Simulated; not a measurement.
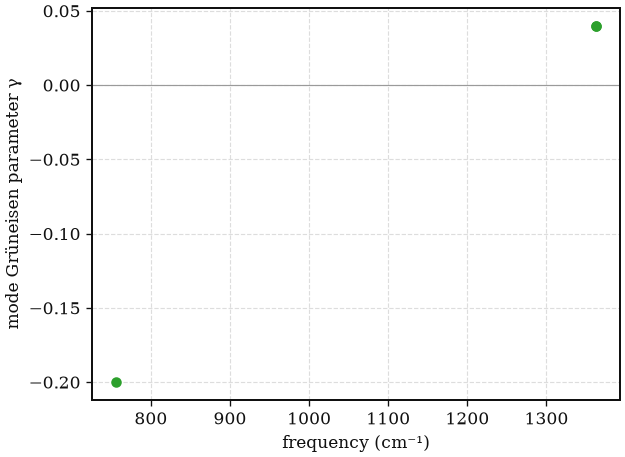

The picture above shows the mode Grüneisen parameters against frequency for BN, space group R3m (No. 160).

Structure:
```yaml
crystal:
  lattice:
    - [2.49422, 0.00154, -0.22289]
    - [-1.23848, 2.16503, 0.22286]
    - [-0.93432, -0.90562, 3.55297]
  atoms:
    - { symbol: B, position: [0.99088, 0.99134, 0.99361] }
    - { symbol: N, position: [0.65727, 0.32454, 0.99319] }
```

Calculation: mode Grüneisen parameters, minus d ln(frequency) over d ln(volume), from cells at 0.98 and 1.02 times the rest volume with shape and atoms relaxed, modes matched by rank; plane waves with PAW datasets, Γ-centred k mesh. Level: PBEsol, no spin polarisation.

wave cutoff 420 eV; k mesh 12×12×12; occupations fixed; phonon method linear response; q mesh 1×1×1.

What range do the mode Grüneisen parameters cover, and does any mode soften under pressure?

They run from −0.20 to 0.04; 1 of the 3 modes have negative values and soften under compression.

Keep in mind: structure snapped to symmetry; symmetry narrowed by fft grid.

Cost: 6 timed runs behind this took 28 s to 5 min of wall time each (median 47 s), on one thread of Arm Neoverse N1 or Intel Xeon 6975P-C (Granite Rapids). The hosts were shared, and the program was a development build.
